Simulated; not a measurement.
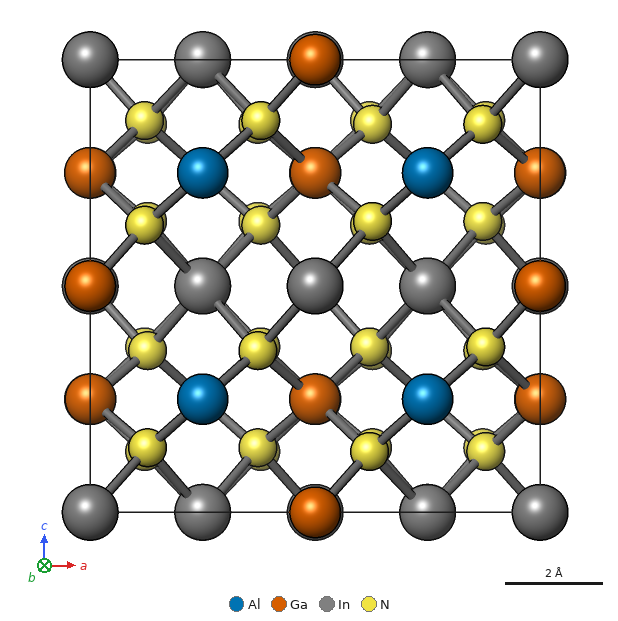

Ball-and-stick drawing of the structure, looking along the b axis. One conventional unit cell is framed, with atoms on its boundary repeated.

Cell constants: a = 9.279 Å, b = 9.284 Å, c = 9.336 Å, α = 90.00°, β = 90.00°, γ = 90.00°.

Pairs joined by sticks: Al–N up to 2.41 Å, Ga–N up to 2.48 Å, In–N up to 2.68 Å (cut-off distances).

The composition is Al2In3Ga3N8.

To which lattice type does it belong?

Answer. Face-centred orthorhombic.

Give the coordination environment of Al.

Answer. Each Al has four N in a distorted tetrahedral arrangement at about 1.9 Å.

What does the coordination shell of In look like?

Answer. Four N in a distorted tetrahedral arrangement at about 2.1 Å.

What is the topology of the bonding, in broad terms?

Answer. The bonds build a three-dimensional framework.

The model was built from a structure listed in the Materials Project, with elements exchanged, so it need not be a known form of the compound. The picture shows the end point of a geometry optimisation with the program, DFT PBEsol, scalar-relativistic, plane waves, PAW.

Cost: the PBEsol cell relaxation behind this (16 atoms in its input) needed 6 min (wall time) on 2 threads of virtual AMD Turin (Zen 5), with a peak memory of 1.4 GiB. Command: `dft run input.yaml --threads 2 --pin off --max-ram 5120MiB --backend cpu --events-out ev --progress --plain --runs-dir out`. The host was shared, so the time is rough. The program was a development build.
